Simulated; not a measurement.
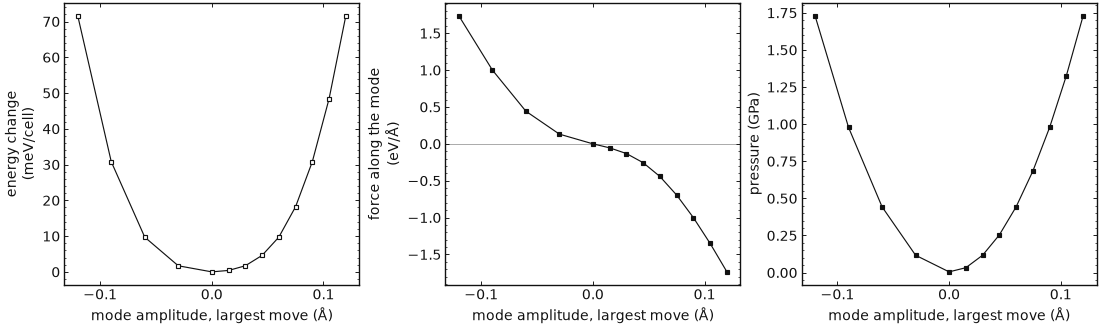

The plot gives the computed energy change, force along the mode and pressure against mode amplitude for TaRu, space group Pm-3m (No. 221).

The given structure:
```
CELL_PARAMETERS angstrom
-3.15486 0.00000 -3.15486
0.00000 -3.15486 -3.15486
-3.15486 -3.15486 0.00000
ATOMIC_POSITIONS crystal
Ta 0.25000 0.25000 0.25000
Ta 0.75000 0.75000 0.75000
Ru 0.50000 0.50000 0.50000
Ru 0.00000 0.00000 0.00000
```

Displacement pattern for amplitude 1 (x, y, z for each atom, in the order of the cell):
| atom | x | y | z |
| --- | --- | --- | --- |
| Ta1 | 0.00 | 0.00 | 0.00 |
| Ta2 | 0.00 | 0.00 | 0.00 |
| Ru3 | 0.58 | 0.58 | 0.58 |
| Ru4 | −0.58 | −0.58 | −0.58 |

How it was computed, with an electronic-structure code: a normal mode of the cell frozen into a crystal at growing amplitude, by plane-wave density functional theory with PAW datasets, free energies less that of the undisturbed cell, pressure positive in compression; scalar-relativistic. Level: r2SCAN, no spin polarisation.

- wave cutoff: 500 eV
- k mesh: 16×16×16
- occupations: Gaussian
- smearing width: 0.15 eV
- k shift: (0, 0, 0) (mesh steps)
- start: relaxed

The points at mode amplitude −0.09, −0.03, 0.06 and 0.12 follow from computed ones by symmetry.

### Does the undistorted structure sit at the bottom of the curve?

Yes: the energy rises on both sides of the starting structure, which is therefore a minimum along this path.

### How does the force along the mode vary with mode amplitude?

It falls from 1.74 eV/Å at mode amplitude −0.120 Å to −1.74 eV/Å at 0.120 Å, and changes sign near 0.000 Å.

### Read off the course of the pressure.

It goes from 1.730 GPa at mode amplitude −0.120 Å to 1.730 GPa at 0.120 Å, not monotonically, with a low of 0.005 GPa at 0.000 Å.

### What does the calculation give for the phonon wavenumber?

68.2 cm⁻¹.

Time and hardware: 9 of the runs behind this (r2SCAN single point; inputs of 4 atoms) took 22 to 66 s of wall time each (median 49 s), on 2 threads of Arm Neoverse V2. Launch command: `dft run input.yaml --threads 2 --pin off --max-ram 5120MiB --backend cpu --events-out ev --progress --plain --runs-dir out`. The hosts were shared, and the program was a development build.
